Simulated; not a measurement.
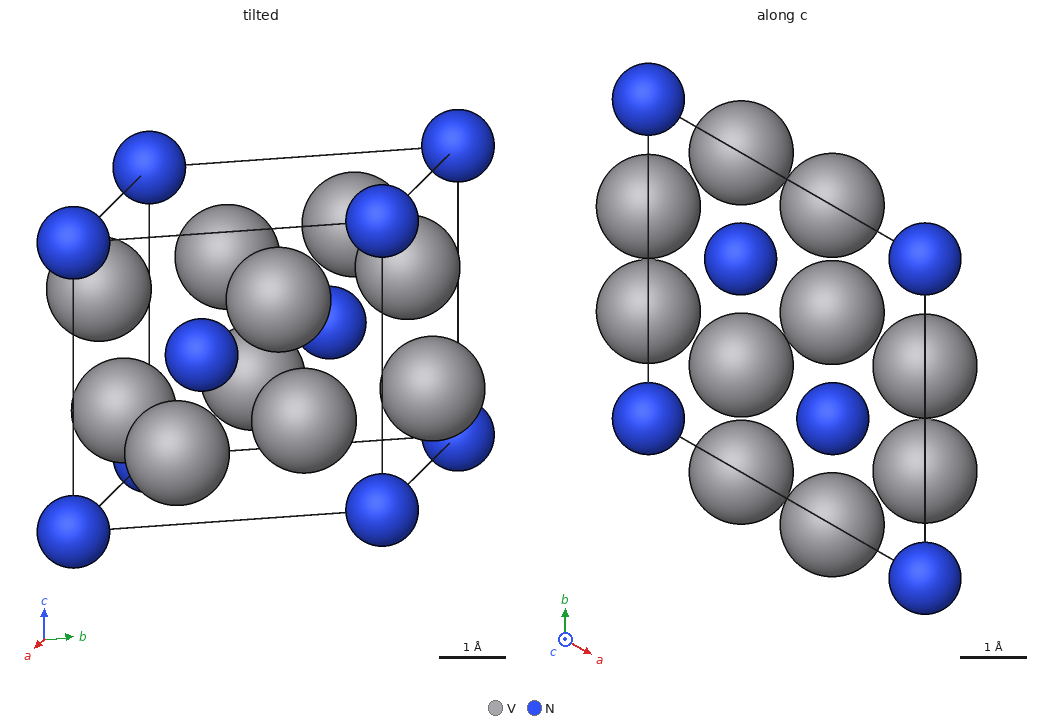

Spheres-only drawing of the structure, looking slightly off an axis and along the c axis. The edges of the conventional unit cell are marked. Cell: a = 4.90 Å, b = 4.90 Å, c = 4.54 Å, α = 90.00°, β = 90.00°, γ = 120.00°.

The cell started as a structure listed in the Materials Project. Earlier steps of the study may have refined or changed the cell and positions. It was the input of a calculation with the program.

### Summary of the structure:

Its composition is V₂N. The structure has P-31m (No. 162) symmetry and a primitive hexagonal lattice. The cell has 9 atoms, namely 6 V, 3 N.

Results below were computed with DFT r2SCAN, scalar-relativistic, plane waves, PAW; the settings were an energy cutoff of 500 eV, k-points on a 12×12×8 grid, Gaussian smearing of 0.1 eV, no spin polarisation.

### Is the electronic structure metallic or gapped?

No gap: in this calculation bands cross the Fermi level.

### Give the Bader charge of each element.

V +0.89 e; N -1.82 to -1.77 e.

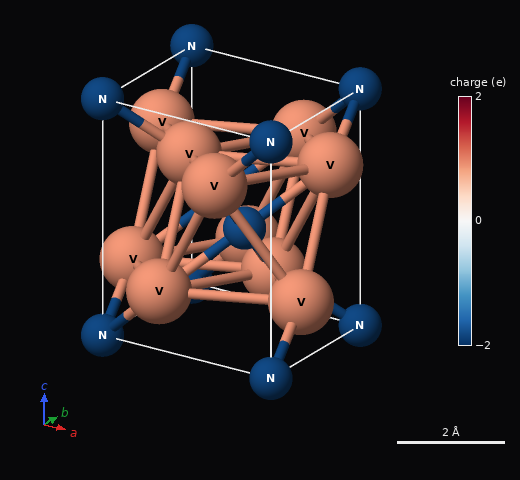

The atoms coloured by those charges. The run's cell of 9 atoms is drawn.

### Is the structure relaxed at this level of theory?

No. The largest force is 0.07 eV/Å, on V. The pressure is -4.0 GPa, so the cell would contract.

Cost: the r2SCAN single point behind this (9 atoms in its input) needed 4.8 min of wall time on one thread of Intel Xeon at 2.7 GHz, with a peak memory of 1.5 GiB. Launch command: `dft run input.yaml --threads 1 --pin off --max-ram 2560MiB --backend cpu --events-out ev --progress --plain --runs-dir out`. The host was shared with other jobs. The program was a development build.
